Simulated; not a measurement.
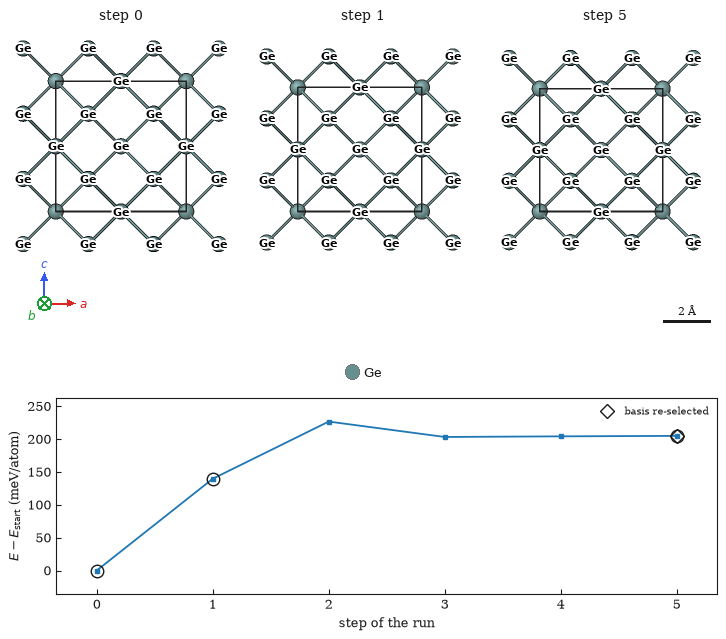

Frames of a relaxation of solid Ge (set up in Fd-3m), marked on the history of the run. Style: ball-and-stick. Shown: the conventional cell (4 times the calculation's cell), along the b axis. Lengths and directions refer to the drawn axes.

The run lets cell and atoms move.

All numbers below come from an electronic-structure code, Kohn-Sham DFT of a periodic cell, PBEsol, built-in PAW.

The input:
```yaml
crystal:
  lattice:
    - [0.0, 2.82891, 2.82891]
    - [2.82891, 0.0, 2.82891]
    - [2.82891, 2.82891, 0.0]
  atoms:
    - { symbol: Ge, position: [0.75, 0.75, 0.75] }
    - { symbol: Ge, position: [0.5, 0.5, 0.5] }
hamiltonian:
  xc: pbesol
  pseudopotentials: { kind: paw }
kpoints:
  mp_grid: { grid: [8, 8, 8] }
scf:
  occupations: { method: fermi_dirac, width: 0.05 }
output:
  forces: true
  stress: true
  eigenvalues: true
relax:
  f_tol: 0.01
  max_steps: 40
  cell: { stress_tol: 0.05, p_target: 20.0 }
```

Launched with:
```bash
dft run input.yaml --threads 2 --pin off --max-ram 5632MiB --backend cpu --events-out ev --progress --plain --runs-dir out
```

**What happens along the run?**

No atom moves by more than 0.005 Å relative to the cell. The drawn cell changes as follows: a = b = c 5.658 → 5.328 Å (−5.8 %); the volume changes by −16.5 %. Near-neighbour distances that change, for instance: Ge–Ge 2.450 → 2.307 Å. The space group stays Fd-3m (No. 227). After 4 accepted moves (5 points after the start) the energy has risen by 205 meV per atom. With the target pressure of 20 GPa, the enthalpy E + pV changes by −261 meV per atom. All forces vanish by symmetry, so only the cell relaxes. Pressure: 0.65 GPa at the start and 20.01 GPa at the end. The SCF was repeated once at an unchanged geometry on a basis and grid sized afresh for the cell, which shifted the energy by 0.7 meV per atom at most. The run took 4.5 s on 2 threads of Arm Neoverse V2, on a shared host, peak memory 0.31 GiB. From step 0 to 1: volume −13.9 %, energy +140 meV per atom. From step 1 to 5: volume −3.0 %, energy +65.2 meV per atom.
